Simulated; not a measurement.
Read the following structure.

```
Pd S
1.0
     7.36871    0.00000    0.00000
     0.00000    5.35048    0.00000
     0.00000    0.00000    6.41634
Pd S
12 4
Direct
  0.30526 0.84590 0.25000
  0.69474 0.84590 0.25000
  0.00000 0.00000 0.50000
  0.00000 0.00000 0.00000
  0.30526 0.15410 0.75000
  0.69474 0.15410 0.75000
  0.80526 0.34590 0.25000
  0.19474 0.34590 0.25000
  0.50000 0.50000 0.50000
  0.50000 0.50000 0.00000
  0.80526 0.65410 0.75000
  0.19474 0.65410 0.75000
  0.00000 0.30831 0.75000
  0.00000 0.69169 0.25000
  0.50000 0.80831 0.75000
  0.50000 0.19169 0.25000
```

**Characterise the structure given above.**

Formula: Pd3S. Space group Cmcm (No. 63), lattice base-centred orthorhombic. The cell comprises 4 formula units: 12 Pd, 4 S. Each Pd atom is coordinated by two S at 2.30 to 2.40 Å. Every S atom has six Pd at 2.30 to 2.40 Å as neighbours. Not all metal-metal contacts are counted. The bonds build a three-dimensional framework.

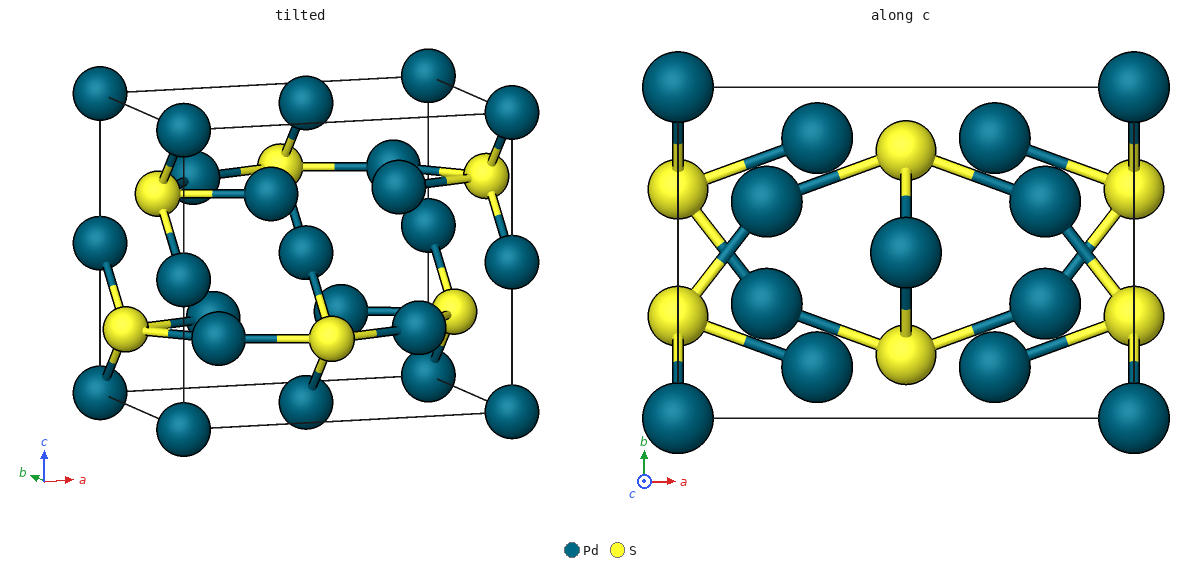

Drawn in the ball-and-stick manner and seen slightly off an axis and along the c axis. The parallelepiped is the conventional unit cell. Colours: palladium blue, sulfur yellow.

The initial geometry was a structure listed in the Materials Project. Earlier steps of the study may have refined or changed the cell and positions. It was set up as input for a calculation with the program.

The run behind this (8 atoms in its input, 3 SCF iterations) lasted 16 s of wall time on 2 threads (processor not recorded). The command was `dft run input.yaml --threads 2 --pin off --max-ram 2662MiB --backend cpu --events-out ev --progress --plain --runs-dir out`. The program was a development build.
